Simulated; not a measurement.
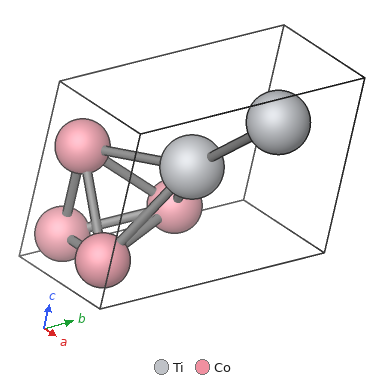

System: TiCo₂, space group Fd-3m (No. 227). The picture shows the cell.

Starting cell:
```
CELL_PARAMETERS angstrom
0.00000 3.27632 3.27632
3.27632 0.00000 3.27632
3.27632 3.27632 0.00000
ATOMIC_POSITIONS crystal
Ti 0.50000 0.50000 0.50000
Ti 0.75000 0.75000 0.75000
Co 0.12500 0.12500 0.12500
Co 0.62500 0.12500 0.12500
Co 0.12500 0.12500 0.62500
Co 0.12500 0.62500 0.12500
```

Calculation: energy, stress and cell of a relaxed crystal along a series of strains, atoms and what the cell freedom names relaxed within the symmetry; stress is positive in compression; plane waves with PAW datasets, Γ-centred k mesh; energies extrapolated to zero smearing. Level: PBEsol, no spin polarisation.

| setting | value |
| --- | --- |
| wave cutoff | 420 eV |
| k mesh | 10×10×10 |
| occupations | Gaussian |
| smearing width | 0.1 eV |
| strain kind | isotropic |
| cell freedom | cell held, all vectors scaled |

The stress yy equals the stress xx; the stress zz equals the stress xx.

What does the calculation give for the energy change and stress xx against strain? The strain takes the values −3, −2, −1, 0, 1, 2, 3 %.

The energy rises on both sides of the starting structure, which is therefore the lowest of these points. The energy change is 75.74 meV/atom at strain −3 % and 62.32 meV/atom at 3 %; the lowest computed point is at strain 0 % (0.00 meV/atom), in a single well. The stress xx falls from 25.84 GPa at strain −3 % to −16.83 GPa at 3 %, and changes sign near 0 %. The solid is metallic at every point.

| strain (%) | energy change (meV/atom) | stress xx (GPa) |
| --- | --- | --- |
| −3 | 75.74 | 25.84 |
| −2 | 32.43 | 16.04 |
| −1 | 7.78 | 7.47 |
| 0 | 0.00 | 0.02 |
| 1 | 7.48 | −6.45 |
| 2 | 28.71 | −12.03 |
| 3 | 62.32 | −16.83 |

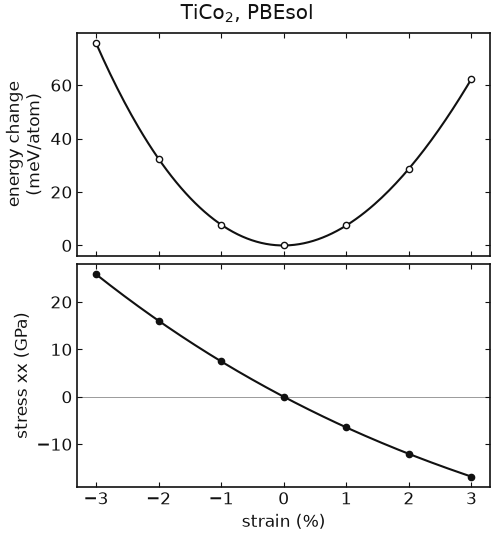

Limits of the calculation: no spin polarisation, a magnetic state may lie lower.

Timing: 7 timed runs behind this (PBEsol single point; inputs of 6 atoms) took 18 to 24 s of wall time each (median 19 s), on one thread of AMD EPYC 7R43 (Zen 3). Launch command: `dft run input.yaml --threads 1 --pin off --max-ram 2560MiB --backend cpu --events-out ev --progress --plain --runs-dir out`. The hosts were shared with other jobs. The program was a development build.
